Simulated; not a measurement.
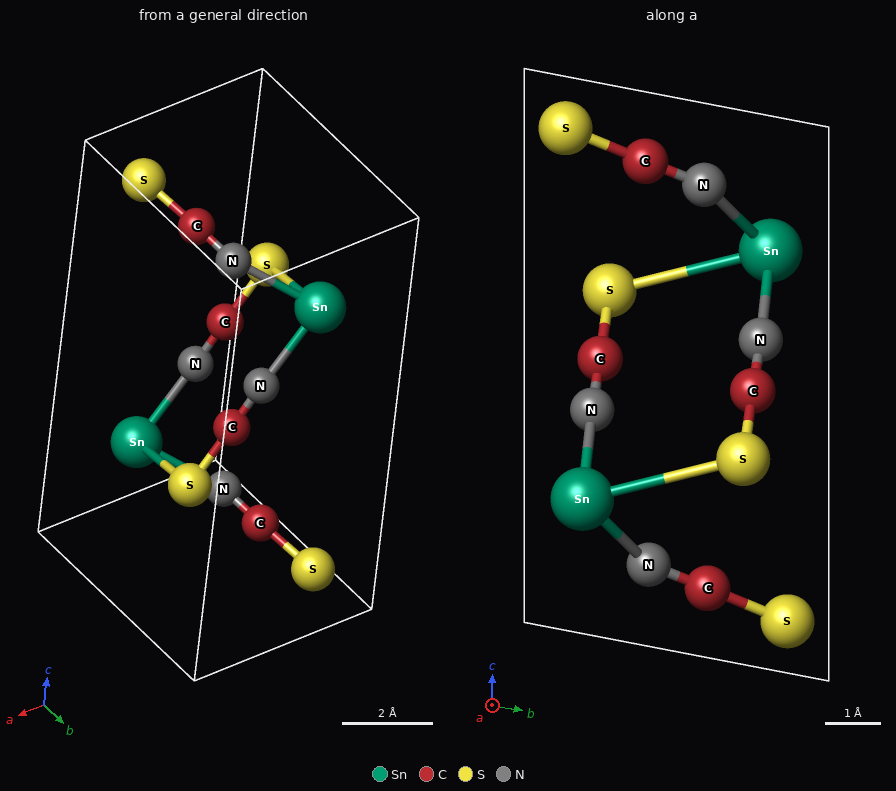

This ball-and-stick model is shown from a general direction and along the a axis. The lines enclose the conventional unit cell; boundary atoms appear with their images.

Pairs joined by sticks: C–N up to 1.71 Å, C–S up to 2.10 Å, N–Sn up to 2.73 Å, S–Sn up to 3.17 Å (cut-off distances).

> Formula?

SnC$_{2}$S$_{2}$N$_{2}$. The cell holds 2 Sn, 4 C, 4 S, 4 N, counting shared atoms by their share.

> Which of the Bravais lattices applies?

Primitive triclinic.

> Which of the 230 space groups is it?

P-1 (No. 2).

> What lies around N?

Each N has one Sn and one C (about 2.2 to 2.3 Å to Sn, 1.2 Å to C).

> What extended units do the bonds make?

The bonds build SnC2S2N2 chains along [010].

The structure comes from a structure as deposited in the Crystallography Open Database. The atoms were relaxed in a fixed cell with the program, DFT, PBE, plane-wave PAW, scalar-relativistic.

Cost: the run behind this (14 atoms in its input) took 3.7 min of wall time on one thread of Arm Neoverse V2, with a peak memory of 0.9 GiB. The host was shared with other jobs. The program was a development build.
